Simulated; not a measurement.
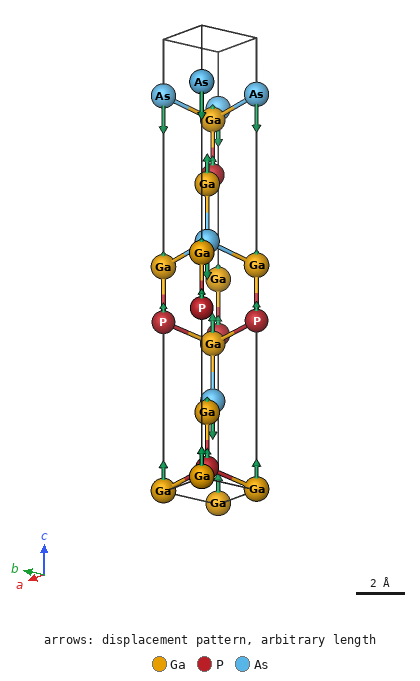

One vibrational mode of solid Ga2AsP at the zone centre. The green arrows are the displacements of the atoms (eigenvector over the root of the mass), of arbitrary overall length and sign. A ball-and-stick model of the conventional cell (3 times the calculation's cell), seen from a free direction. Lengths and directions refer to the drawn axes.

All numbers below come from DFT PBEsol, scalar-relativistic, plane waves, PAW.

The input:
```yaml
crystal:
  lattice:
    - [1.9610222874, 1.1321967455, 6.4092213362]
    - [-1.9610222874, 1.1321967455, 6.4092213362]
    - [0.0, -2.264393491, 6.4092213362]
  atoms:
    - { symbol: Ga, position: [0.9975072169, 0.9975072169, 0.9975072169] }
    - { symbol: Ga, position: [0.5025834838, 0.5025834838, 0.5025834838] }
    - { symbol: P, position: [0.6251099323, 0.6251099323, 0.6251099323] }
    - { symbol: As, position: [0.1247993571, 0.1247993571, 0.1247993571] }
basis:
  ecutwfc: 420
kpoints:
  mp_grid: { grid: [12, 12, 12] }
hamiltonian:
  xc: pbesol
scf:
  occupations: { method: fixed }
output:
  eigenvalues: true
phonons:
  method: dfpt
  dielectric: true
  rigid_motions: translations
  eigenvectors: true
  qmesh: [3, 3, 3]
  temperatures: { t_max: 1000, t_step: 100 }
  qpath:
    path:
      - [[0.0, 0.0, 0.0], [-0.5, -0.5, -0.5], [-0.5, -0.18747043, -0.81252957]]
      - [[-0.18747043, 0.18747043, -0.5], [0.0, 0.0, -0.5], [0.0, 0.0, 0.0], [0.0, 0.34373522, -0.34373522]]
      - [[-0.34373522, 0.0, -0.65626478], [-0.5, 0.0, -0.5], [0.0, 0.0, 0.0]]
    npoints: 8
```

Launched with:
```bash
dft run input.yaml --threads 4 --pin off --max-ram 12288MiB --backend cpu --events-out ev --progress --plain --runs-dir out
```

Frequencies are those without the non-analytic (LO–TO) term.

Question: Give the symmetry, activity and frequency of this mode.

Answer: This is the A₁ mode at 250 cm⁻¹, optical level 3 of 6, counted from below, infrared- and Raman-active by symmetry. All motion is along c; it stretches the As–Ga bonds (2.45 Å); the kinetic energy is shared as As 64 %, Ga 33 %, P 3 %. Its infrared intensity is 2 (D/Å)²/amu.

Timing: the PBEsol phonon run behind this needed 37 min (wall time) on 4 threads of AMD EPYC 9R45 (Zen 5), with a peak memory of 7.8 GiB. The host was shared with other jobs. The program was a development build.
